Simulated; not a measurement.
**Geometry relaxation of C (part 2 of 2)**

C (P6₃mc, 12 atoms in the cell); DFT r2SCAN, scalar-relativistic, plane waves, PAW, no spin polarisation; cutoff 500 eV, 18×18×2 k-mesh, Gaussian smearing of 0.1 eV. The structure derives from a Materials Project entry.

```
basis re-selected at this cell: Δ(F+E_penalty+E_count) = -1.225e-4 eV, ΔP = -0.000 GPa vs the last step (what re-selecting the basis moved, of the pressure what is left beyond the Pulay correction that the steps carried, after the strain that the cell walked since its last selection, with what the two solves' SCF thresholds leave and, on support functions, any second-order correction that the steps lacked; it is no measure of the basis error at this ecutwfc). The dense FFT grid was sized anew with the basis: this SCF ran on 18×18×225 points, the steps before it on 18×18×216, so part of this shift can come from that change (see relax.cell in the input reference). This SCF's stress stands 5.31e-3 GPa from its target on what of the cell is left free (relax.cell.stress_tol is 5.00e-2 GPa) and its largest allowed force component is 2.57e-4 eV/Å (relax.f_tol is 5.00e-3 eV/Å): within both
WARN: The output density's exchange-correlation potential varies sharply where the density is thin. Do not read a vacuum level from v_tot or v_xc, or from such a field of the output density. On a cell that repeats whose density bears no net charge and no dipole along the vacuum's axis use v_es (v_loc + v_h of the components); under efield.dipole_correction with no amplitude use v_es + v_field, which holds any external_charges[].barrier, or the levels of the report's work_function block, which leave it out; under a non-zero efield.amplitude the vacuum is tilted and has no level; on a cell that repeats and bears such a dipole with no correction it is tilted too, and efield.dipole_correction with no amplitude gives each side of its ramp a level where efield: is served; in a cell that repeats whose density bears a net charge (total_charge, or a fill off its count) it is curved and has none; of a slab under crystal.periodic whose density bears no net charge use v_es, which has a level on each side, short of where the two are joined; of another it falls or rises all the way out and has none; of a slab beside external_charges read slab_vacuum_level instead, which it has where they leave it neutral. The grid or the basis barely resolves most such structure, and the values can differ between equally converged runs; as a rule a tighter scf.convergence.dr2_threshold does not remove it. Where the density itself ripples (under the LDA too) a higher basis.ecutwfc lessens it. The files hold the spikes' plane waves up to the density's cutoff. Files: v_tot_of_output_density and the like, and their columns of v_z.tsv (output.write_potential); v_xc_of_output_density and the like, and their columns of v_comp_z.tsv (output.write_potential_components). Measured: with its Gaussian average of σ = 0.25 Å subtracted twice, the exchange-correlation potential is over 0.1 eV at 4555 of the grid points where the equally averaged density (valence and model cores) is under 1e-3 e/Å³, and 1.62 eV at the most among them, at an averaged density of 1.3e-5 e/Å³. The input density's (outcome.potential() and, of a run that writes arrays, v_tot and v_xc) is over 0.1 eV, so measured, at 4505 points of its own thin density, 1.65 eV at the most. See output.write_potential in the manual, Limitations
SCF converged after 3 iterations
Free energy (F): -3019.947640 eV
Harris-Foulkes:  -3019.947640 eV  (|F-HF|=1.10e-10)
Internal energy: -3019.944862 eV  (E = F + TS)
E sigma→0 (E₀):  -3019.946251 eV
Entropy (-TS):   -0.002778 eV (-0.232 meV/atom)
Fermi energy:    3.406984 eV
--- Per-component energies (eV) ---
  E_band       = -305.655333
  E_kinetic    = 1090.420474
  E_local      = -7036.683567  (includes V_loc(G=0)·N_el)
  E_nonlocal   = 323.396733
  E_hartree    = 3069.496389
  E_xc         = -566.434479
  E_vxc        = -784.877321  (∫ρ·V_xc dr)
  E_paw        = -1210.555378  (= ΣΔE_a)
  E_vpaw       = -81.056185  (= ΣTr[D̂ρ^β])
  E_aug_tail   = 0.000063  (compensation charges beyond the density's cutoff)
  E_vtau       = 44.151363  (kinetic-family band-sum trace: ∫τ·v_τ [+ j·A + Jᵃ·Aᵃ] dr)
  E_ewald      = 1310.712187
  E_core_change = -0.297285  (= ΣΔE_core)
  E_smearing   = -0.002778  (= −TS)
  E_closure    = 0.000000  (closes the sum)
  Σ components = -3019.947640   (vs F -3019.947640, Δ=0.00e0)
--- Forces (eV/Å), atoms counted from 1 ---
  atom   1  C     -0.00000000     0.00000000     0.00026768
  atom   2  C     -0.00000000     0.00000000     0.00017698
  atom   3  C     -0.00000000     0.00000000    -0.00009614
  atom   4  C     -0.00000000     0.00000000    -0.00021547
  atom   5  C     -0.00000000     0.00000000    -0.00002938
  atom   6  C     -0.00000000    -0.00000000    -0.00009614
  atom   7  C      0.00000000    -0.00000000    -0.00002938
  atom   8  C      0.00000000    -0.00000000    -0.00003678
  atom   9  C      0.00000000    -0.00000000    -0.00021547
  atom  10  C     -0.00000000     0.00000000    -0.00003678
  atom  11  C      0.00000000    -0.00000000     0.00026768
  atom  12  C      0.00000000    -0.00000000     0.00017698
  max |Σ_I F_I| component: 1.34e-4 eV/Å
--- Stress (GPa, compression-positive) ---
        0.003887       0.000000       0.000000
        0.000000       0.003887       0.000000
        0.000000       0.000000      -0.005313
  P = ⅓ Tr σ = 0.0008 GPa (0.008 kbar)
--- Band table (eV; the first three rows and the last of 74) ---
  k-point 0: bands = ["-17.5178", "-17.5178", "-17.4528", "-17.4528", "-17.3762", "-17.3762", "-5.2568", "-5.2566", "-4.7392", "-4.7387", "-4.1587", "-4.1583", "0.1599", "0.1599", "0.1599", "0.1599", "0.1613", "0.1613", "0.1613", "0.1613", "0.1722", "0.1722", "0.1722", "0.1722", "6.8821", "7.0763", "7.5844", "8.3286", "8.6522", "9.7877", "10.6531", "11.7985", "12.1569", "12.1569", "12.1569", "12.1569"]
  k-point 1: bands = ["-17.5178", "-17.5178", "-17.4528", "-17.4528", "-17.3762", "-17.3762", "-5.2567", "-5.2567", "-4.7390", "-4.7390", "-4.1585", "-4.1585", "0.1599", "0.1599", "0.1599", "0.1599", "0.1613", "0.1613", "0.1613", "0.1613", "0.1722", "0.1722", "0.1722", "0.1722", "6.9581", "6.9581", "7.8737", "7.8737", "9.2411", "9.2411", "11.2456", "11.2456", "12.1569", "12.1569", "12.1569", "12.1569"]
  k-point 2: bands = ["-17.4399", "-17.4399", "-17.3752", "-17.3752", "-17.2990", "-17.2990", "-5.1628", "-5.1626", "-4.6465", "-4.6459", "-4.0676", "-4.0672", "-0.1629", "-0.1629", "-0.1601", "-0.1601", "-0.1481", "-0.1481", "-0.0083", "-0.0083", "-0.0060", "-0.0060", "0.0057", "0.0057", "6.9820", "7.1770", "7.6806", "8.4259", "8.7456", "9.8808", "10.7405", "11.8751", "12.1922", "12.1980", "12.2165", "12.2223"]
  k-point 73: bands = ["-10.1613", "-10.1613", "-10.1216", "-10.1216", "-10.1204", "-10.1204", "-10.1200", "-10.1200", "-10.1102", "-10.1102", "-10.0726", "-10.0726", "-7.7741", "-7.7741", "-7.7731", "-7.7731", "-7.7647", "-7.7647", "3.0495", "3.0495", "3.4001", "3.4001", "3.4035", "3.4035", "3.4111", "3.4111", "3.4133", "3.4133", "3.7982", "3.7982", "14.2223", "14.2223", "14.3240", "14.3240", "14.6599", "14.6599"]
--- Relaxed structure (5 steps of the walk, 5 accepted, 1 SCFs on fresh bases) ---
  F+E_penalty+E_count = -3019.94764003 eV   max|allowed force component| = 2.565e-4 eV/Å   (the final SCF, on the basis selected at the relaxed cell)
  cell:  # Å, volume = 154.9746 Å³
    - [2.455867470015108, 2.8863001445821387e-11, -2.823373166817386e-33]
    - [-1.22793373503255, 2.12684361734647, 3.8571974702749294e-33]
    - [-3.3899880020914663e-32, 3.390539802856843e-32, 29.670164927561505]
  atoms:
    - { symbol: C, position: [0.6666666666666666, 0.3333333333333333, 0.9968722163961096] }
    - { symbol: C, position: [0.6666666666666666, 0.3333333333333333, 0.49687617140685497] }
    - { symbol: C, position: [0.6666666666666666, 0.3333333333333333, 0.7344514426808206] }
    - { symbol: C, position: [0.6666666666666666, 0.3333333333333333, 0.2344554234494228] }
    - { symbol: C, position: [2.9821272814233518e-33, 3.593405547947193e-32, 0.6156723511604711] }
    - { symbol: C, position: [0.33333333333333326, 0.6666666666666665, 0.23445144268082074] }
    - { symbol: C, position: [-9.173056076033492e-33, -3.939467000485046e-32, 0.11567235116047106] }
    - { symbol: C, position: [0.6666666666666666, 0.3333333333333333, 0.6156723849063207] }
    - { symbol: C, position: [0.33333333333333326, 0.6666666666666665, 0.7344554234494229] }
    - { symbol: C, position: [0.33333333333333326, 0.6666666666666665, 0.11567238490632066] }
    - { symbol: C, position: [0.33333333333333326, 0.6666666666666665, 0.4968722163961095] }
    - { symbol: C, position: [0.33333333333333326, 0.6666666666666665, 0.996876171406855] }
```

**Trajectory as extended XYZ (Å, eV, eV/Å), 6 frames, from step=1 to step=6**
```
12
Lattice="2.4562 0.0000 0.0000 -1.2281 2.1272 0.0000 0.0000 0.0000 29.4919" Properties=species:S:1:pos:R:3:forces:R:3 step=1 energy=-3019.94565 pressure_GPa=-0.03
C     1.2281    0.7091   29.4439    0.0000   0.0000  -0.0092
C     1.2281    0.7091   14.6979    0.0000   0.0000  -0.0043
C     1.2281    0.7091   21.6113    0.0000   0.0000   0.0072
C     1.2281    0.7091    6.8654    0.0000   0.0000   0.0102
C     0.0000    0.0000   18.1622    0.0000   0.0000  -0.0012
C     0.0000    1.4181    6.8654    0.0000   0.0000   0.0072
C     0.0000    0.0000    3.4163    0.0000   0.0000  -0.0012
C     1.2281    0.7091   18.1623    0.0000   0.0000  -0.0028
C     0.0000    1.4181   21.6114    0.0000   0.0000   0.0102
C     0.0000    1.4181    3.4163    0.0000   0.0000  -0.0028
C     0.0000    1.4181   14.6979    0.0000   0.0000  -0.0092
C     0.0000    1.4181   29.4439    0.0000   0.0000  -0.0043
12
Lattice="2.4559 0.0000 0.0000 -1.2280 2.1269 0.0000 0.0000 0.0000 29.7265" Properties=species:S:1:pos:R:3:forces:R:3 step=2 energy=-3019.94671 pressure_GPa=-0.04
C     1.2280    0.7090   29.6099    0.0000   0.0000   0.0030
C     1.2280    0.7090   14.7468    0.0000   0.0000   0.0006
C     1.2280    0.7090   21.8713    0.0000   0.0000  -0.0037
C     1.2280    0.7090    7.0082    0.0000   0.0000  -0.0070
C     0.0000    0.0000   18.2868    0.0000   0.0000   0.0040
C     0.0000    1.4179    7.0080    0.0000   0.0000  -0.0037
C     0.0000    0.0000    3.4235    0.0000   0.0000   0.0040
C     1.2280    0.7090   18.2868    0.0000   0.0000   0.0031
C     0.0000    1.4179   21.8714    0.0000   0.0000  -0.0070
C     0.0000    1.4179    3.4235    0.0000   0.0000   0.0031
C     0.0000    1.4179   14.7466    0.0000   0.0000   0.0030
C     0.0000    1.4179   29.6100    0.0000   0.0000   0.0006
12
Lattice="2.4559 0.0000 0.0000 -1.2280 2.1269 0.0000 0.0000 0.0000 29.6735" Properties=species:S:1:pos:R:3:forces:R:3 step=3 energy=-3019.94740 pressure_GPa=-0.01
C     1.2280    0.7090   29.5673    0.0000   0.0000   0.0028
C     1.2280    0.7090   14.7307    0.0000   0.0000   0.0019
C     1.2280    0.7090   21.7983    0.0000   0.0000  -0.0001
C     1.2280    0.7090    6.9617    0.0000   0.0000   0.0005
C     0.0000    0.0000   18.2779    0.0000   0.0000  -0.0033
C     0.0000    1.4179    6.9616    0.0000   0.0000  -0.0001
C     0.0000    0.0000    3.4412    0.0000   0.0000  -0.0033
C     1.2280    0.7090   18.2779    0.0000   0.0000  -0.0018
C     0.0000    1.4179   21.7984    0.0000   0.0000   0.0005
C     0.0000    1.4179    3.4412    0.0000   0.0000  -0.0018
C     0.0000    1.4179   14.7306    0.0000   0.0000   0.0028
C     0.0000    1.4179   29.5674    0.0000   0.0000   0.0019
12
Lattice="2.4559 0.0000 0.0000 -1.2279 2.1269 0.0000 0.0000 0.0000 29.6373" Properties=species:S:1:pos:R:3:forces:R:3 step=4 energy=-3019.94744 pressure_GPa=0.01
C     1.2279    0.7090   29.5575    0.0000   0.0000  -0.0032
C     1.2279    0.7090   14.7389    0.0000   0.0000  -0.0014
C     1.2279    0.7090   21.7618    0.0000   0.0000  -0.0002
C     1.2279    0.7090    6.9432    0.0000   0.0000   0.0003
C     0.0000    0.0000   18.2393    0.0000   0.0000   0.0029
C     0.0000    1.4179    6.9431    0.0000   0.0000  -0.0002
C     0.0000    0.0000    3.4207    0.0000   0.0000   0.0029
C     1.2279    0.7090   18.2394    0.0000   0.0000   0.0016
C     0.0000    1.4179   21.7619    0.0000   0.0000   0.0003
C     0.0000    1.4179    3.4207    0.0000   0.0000   0.0016
C     0.0000    1.4179   14.7388    0.0000   0.0000  -0.0032
C     0.0000    1.4179   29.5576    0.0000   0.0000  -0.0014
12
Lattice="2.4559 0.0000 0.0000 -1.2279 2.1268 0.0000 0.0000 0.0000 29.6702" Properties=species:S:1:pos:R:3:forces:R:3 step=5 energy=-3019.94752 pressure_GPa=0.00
C     1.2279    0.7089   29.5774    0.0000   0.0000   0.0003
C     1.2279    0.7089   14.7424    0.0000   0.0000   0.0002
C     1.2279    0.7089   21.7913    0.0000   0.0000  -0.0001
C     1.2279    0.7089    6.9563    0.0000   0.0000  -0.0002
C     0.0000    0.0000   18.2671    0.0000   0.0000   0.0000
C     0.0000    1.4179    6.9562    0.0000   0.0000  -0.0001
C     0.0000    0.0000    3.4320    0.0000   0.0000   0.0000
C     1.2279    0.7089   18.2671    0.0000   0.0000  -0.0001
C     0.0000    1.4179   21.7914    0.0000   0.0000  -0.0002
C     0.0000    1.4179    3.4320    0.0000   0.0000  -0.0001
C     0.0000    1.4179   14.7423    0.0000   0.0000   0.0003
C     0.0000    1.4179   29.5775    0.0000   0.0000   0.0002
12
Lattice="2.4559 0.0000 0.0000 -1.2279 2.1268 0.0000 0.0000 0.0000 29.6702" Properties=species:S:1:pos:R:3:forces:R:3 step=6 energy=-3019.94764 pressure_GPa=0.00
C     1.2279    0.7089   29.5774    0.0000   0.0000   0.0003
C     1.2279    0.7089   14.7424    0.0000   0.0000   0.0002
C     1.2279    0.7089   21.7913    0.0000   0.0000  -0.0001
C     1.2279    0.7089    6.9563    0.0000   0.0000  -0.0002
C     0.0000    0.0000   18.2671    0.0000   0.0000   0.0000
C     0.0000    1.4179    6.9562    0.0000   0.0000  -0.0001
C     0.0000    0.0000    3.4320    0.0000   0.0000   0.0000
C     1.2279    0.7089   18.2671    0.0000   0.0000   0.0000
C     0.0000    1.4179   21.7914    0.0000   0.0000  -0.0002
C     0.0000    1.4179    3.4320    0.0000   0.0000   0.0000
C     0.0000    1.4179   14.7423    0.0000   0.0000   0.0003
C     0.0000    1.4179   29.5775    0.0000   0.0000   0.0002
```

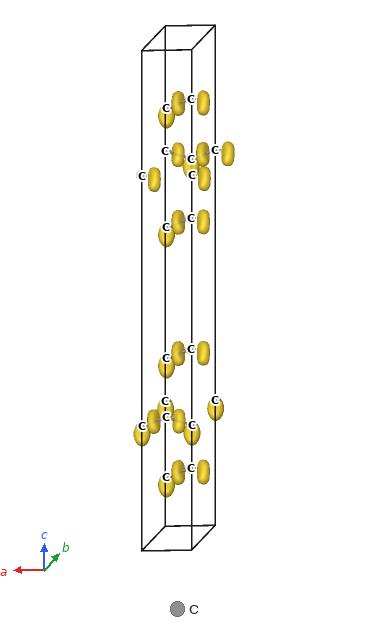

**Figure 1.** Isosurface of the electron localisation function at 0.8 (yellow), seen at an oblique angle. Only the valence region is drawn (cores and ρ < 0.01 e/Å³ removed). Sticks mark near contacts. The outline is the cell set on symmetry axes. Along the contacts the grid gives the following. C–C (1.42 Å): the ELF peaks at about 0.95 between the atoms, which marks a shared electron pair. In a PAW calculation such maps are meaningful between the atoms, not at the nuclei.

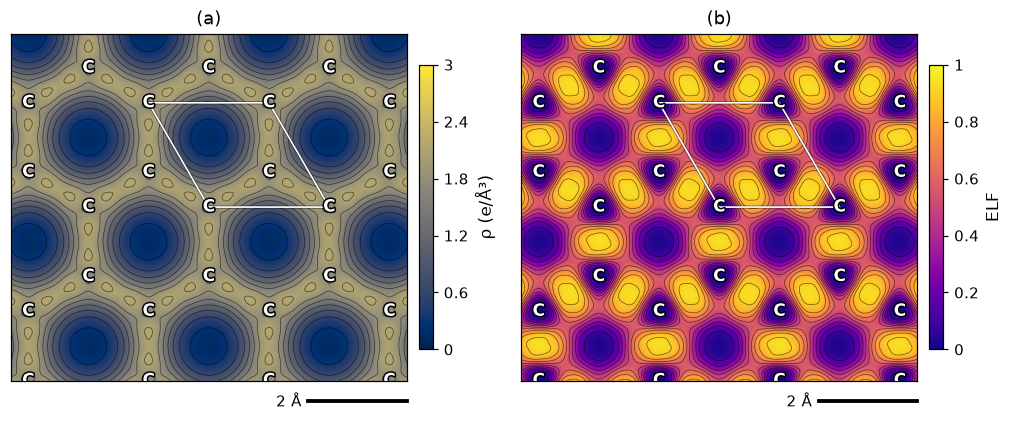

**Figure 2.** (a) valence electron density; (b) electron localisation function on the (001) plane of the conventional cell. C–C (1.42 Å): ρ is about 2.1 e/Å³ halfway; the ELF peaks at about 0.95 between the atoms, which marks localised, shared-pair bonding. Away from the nuclei the density in this plane falls to 0.15 e/Å³ at its lowest.

This output came from the following input.

**The input**
```yaml
crystal:
  lattice:
    - [2.4562499605, 0.0, 0.0]
    - [-1.2281249803, 2.1271748638, 0.0]
    - [0.0, 0.0, 29.4918787]
  atoms:
    - { symbol: C, position: [0.66666667, 0.33333333, 0.9983718] }
    - { symbol: C, position: [0.66666667, 0.33333333, 0.49837191] }
    - { symbol: C, position: [0.66666667, 0.33333333, 0.73278795] }
    - { symbol: C, position: [0.66666667, 0.33333333, 0.23279033] }
    - { symbol: C, position: [0.0, 0.0, 0.61583799] }
    - { symbol: C, position: [0.33333333, 0.66666667, 0.23278795] }
    - { symbol: C, position: [0.0, 0.0, 0.11583799] }
    - { symbol: C, position: [0.66666667, 0.33333333, 0.61584001] }
    - { symbol: C, position: [0.33333333, 0.66666667, 0.73279033] }
    - { symbol: C, position: [0.33333333, 0.66666667, 0.11584001] }
    - { symbol: C, position: [0.33333333, 0.66666667, 0.4983718] }
    - { symbol: C, position: [0.33333333, 0.66666667, 0.99837191] }
basis:
  ecutwfc: 500
kpoints:
  mp_grid: { grid: [18, 18, 2] }
hamiltonian:
  xc: r2scan
scf:
  occupations: { method: gaussian, width: 0.1 }
output:
  forces: true
  stress: true
  eigenvalues: true
  write_density: true
  write_potential: true
  elf: true
  volumetric_format: npy
relax:
  adjacent_minimum: "off"
  f_tol: 0.005
  max_steps: 80
  cell: { stress_tol: 0.05 }
```

Launch command:
```bash
dft run input.yaml --threads 2 --pin off --max-ram 5120MiB --backend cpu --events-out ev --progress --plain --runs-dir out
```

**Summary**

| quantity | value |
| --- | --- |
| outcome | converged |
| space group (tolerance 0.01 Å) | P6₃mc (186) → P6₃/mmc (194) |
| electrons treated | 48 |
| free energy | −3019.9476 eV |
| Fermi energy | 3.407 eV |
| gap on the k-point mesh | 0.008 eV |
| pressure | 0.00 GPa |
| final volume | 154.97 Å³ |
| largest force (length of the vector) at the end | under 0.001 eV/Å |
| final cell | a = 2.456 Å, b = 2.456 Å, c = 29.670 Å, α = 90.00°, β = 90.00°, γ = 120.00° |
| hardware | 2 threads of Intel Xeon (Sapphire Rapids), 32 GiB of memory available, shared host |
| wall time | 3.4 min (CPU time 6.8 min) |
| peak memory | 0.95 GiB |

The program warns: the exchange-correlation potential is rough where the density is thin.
